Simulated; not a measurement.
System: ZrS, space group Fm-3m (No. 225).

Starting cell:
```yaml
crystal:
  lattice:
    - [0.00000, 2.58310, 2.58310]
    - [2.58310, 0.00000, 2.58310]
    - [2.58310, 2.58310, 0.00000]
  atoms:
    - { symbol: Zr, position: [0.00000, 0.00000, 0.00000] }
    - { symbol: S, position: [0.50000, 0.50000, 0.50000] }
```

One of the inputs:
```
crystal:
  lattice:
    - [0.0, 2.5405246729, 2.5405246729]
    - [2.5405246729, 0.0, 2.5405246729]
    - [2.5405246729, 2.5405246729, 0.0]
  atoms:
    - { symbol: Zr, position: [0.0, 0.0, 0.0] }
    - { symbol: S, position: [0.5, 0.5, 0.5] }
basis:
  ecutwfc: 420
kpoints:
  mp_grid: { grid: [14, 14, 14] }
hamiltonian:
  xc: pbesol
scf:
  occupations: { method: gaussian, width: 0.1 }
output:
  forces: true
  stress: true
  eigenvalues: true
relax:
  adjacent_minimum: "off"
  f_tol: 0.008
  max_steps: 50
  cell: { stress_tol: 0.08, p_target: 8.0 }
```

Launched with:
```bash
dft run input.yaml --threads 1 --pin off --max-ram 2560MiB --backend cpu --events-out ev --progress --plain --runs-dir out
```

How it was computed, with an electronic-structure code: volume, enthalpy and cell of a crystal along a series of hydrostatic pressures at zero temperature, keeping its symmetry; changes are against the given cell; the k mesh follows the cell and the gap; plane waves with PAW datasets, Γ-centred k mesh. Level: PBEsol, no spin polarisation.

wave cutoff 420 eV; occupations Gaussian; k mesh at zero pressure 14×14×14; smearing width at zero pressure 0.1 eV.

The change of b equals the change of a; the change of c equals the change of a.

What does the calculation give for the volume change and change of a against applied pressure? The applied pressure takes the values −3, 0, 3, 8, 15, 30, 60 GPa.

The volume change falls from 2.14 % at applied pressure −3 GPa to −21.35 % at 60 GPa. The change of a falls from 0.71 % at applied pressure −3 GPa to −7.70 % at 60 GPa. The solid is metallic at every point.

| applied pressure (GPa) | volume change (%) | change of a (%) |
| --- | --- | --- |
| −3 | 2.14 | 0.71 |
| 0 | 0.00 | 0.00 |
| 3 | −1.92 | −0.64 |
| 8 | −4.74 | −1.61 |
| 15 | −8.07 | −2.77 |
| 30 | −13.65 | −4.77 |
| 60 | −21.35 | −7.70 |

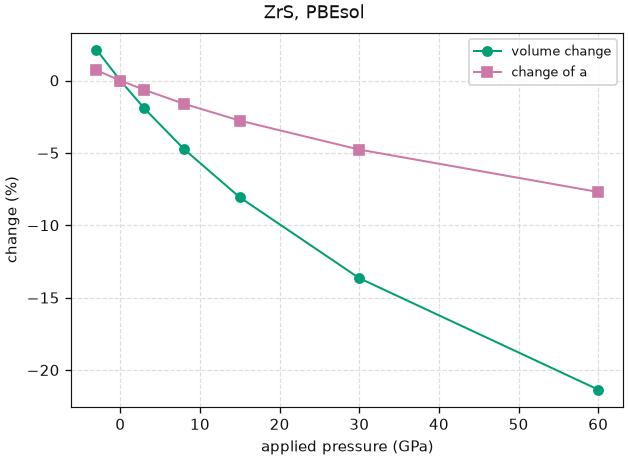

Time and hardware: 7 timed runs behind this (inputs of 2 atoms) needed 8.6 to 41 s of wall time each (median 29 s), on one thread of Intel Xeon 6975P-C (Granite Rapids) or Intel Xeon at 2.5 GHz (Skylake/Cascade Lake). For example: PBEsol cell relaxation, 8.6 s. The hosts were shared with other jobs. The program was a development build.
